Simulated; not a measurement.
C (slab)

The calculation's input:

```
crystal:
  lattice:
    - [2.464979667, 0.0, 0.0]
    - [-1.2324898335, 2.1347350114, 0.0]
    - [0.0, 0.0, 27.1076495408]
  atoms:
    - { symbol: C, position: [0.0, 0.0, 0.313564635] }
    - { symbol: C, position: [0.6666666667, 0.3333333333, 0.3135646264] }
    - { symbol: C, position: [0.0, 0.0, 0.4378548812] }
    - { symbol: C, position: [0.3333333333, 0.6666666667, 0.4378548726] }
    - { symbol: C, position: [0.0, 0.0, 0.5621451274] }
    - { symbol: C, position: [0.6666666667, 0.3333333333, 0.5621451188] }
    - { symbol: C, position: [0.0, 0.0, 0.6864353736] }
    - { symbol: C, position: [0.3333333333, 0.6666666667, 0.686435365] }
basis:
  ecutwfc: 420
kpoints:
  mp_grid: { grid: [12, 12, 1] }
hamiltonian:
  xc: pbe
  dispersion: d3bj
scf:
  occupations: { method: gaussian, width: 0.1 }
output:
  forces: true
  eigenvalues: true
  write_density: true
  write_potential: true
  elf: true
  volumetric_format: npy
relax:
  adjacent_minimum: "off"
  f_tol: 0.03
  max_steps: 70
  constraints: [{ sites: [0, 1, 2, 3] }]
efield:
  axis: 3
  dipole_correction: true
  ramp_width: 0.04
```

Run with:

```sh
dft run input.yaml --threads 2 --pin off --max-ram 5120MiB --backend cpu --events-out ev --progress --plain --runs-dir out
```

These are results of DFT PBE+D3(BJ), scalar-relativistic, plane waves, PAW, not measurements.

What can the converged valence pseudo-density and electron localisation function tell about the bonding?

C–C (1.42 Å): the density is about 2 e/Å³ at the midpoint; the ELF peaks at about 0.95 between the atoms; a covalent bond.

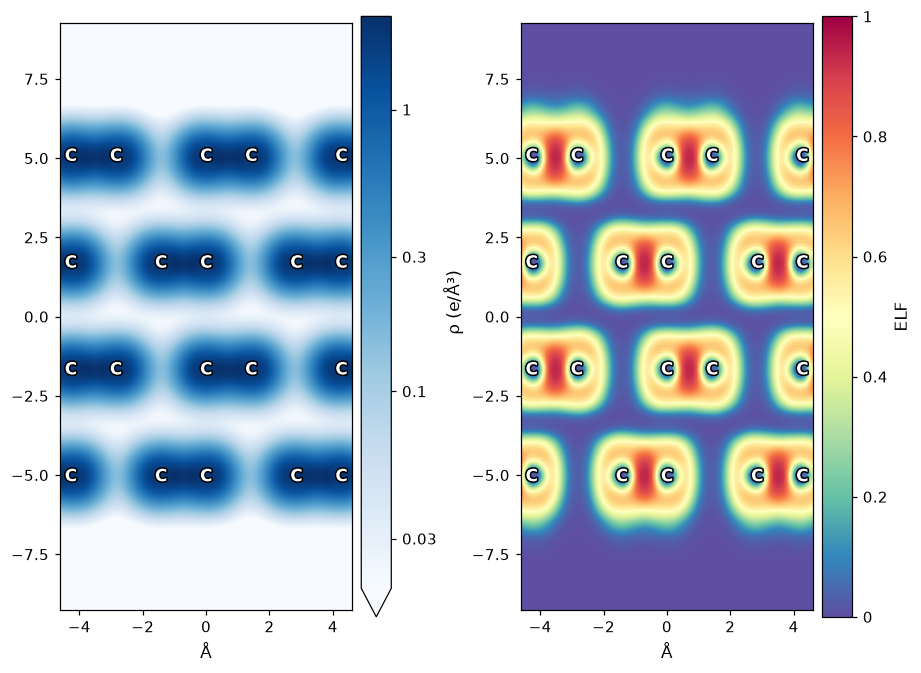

Computed valence pseudo-density and electron localisation function on the (110) plane of the calculation cell, a cut from vacuum to vacuum, in this order. 

The density is the valence pseudo-density of a PAW calculation; it isn't the true density close to the nuclei.

Time and hardware: a run of the PBE+D3(BJ) relaxation behind this (8 atoms in its input) took 9.2 s of wall time on 2 threads of Arm Neoverse V1, with a peak memory of 0.36 GiB. The host was shared, and the program was a development build.
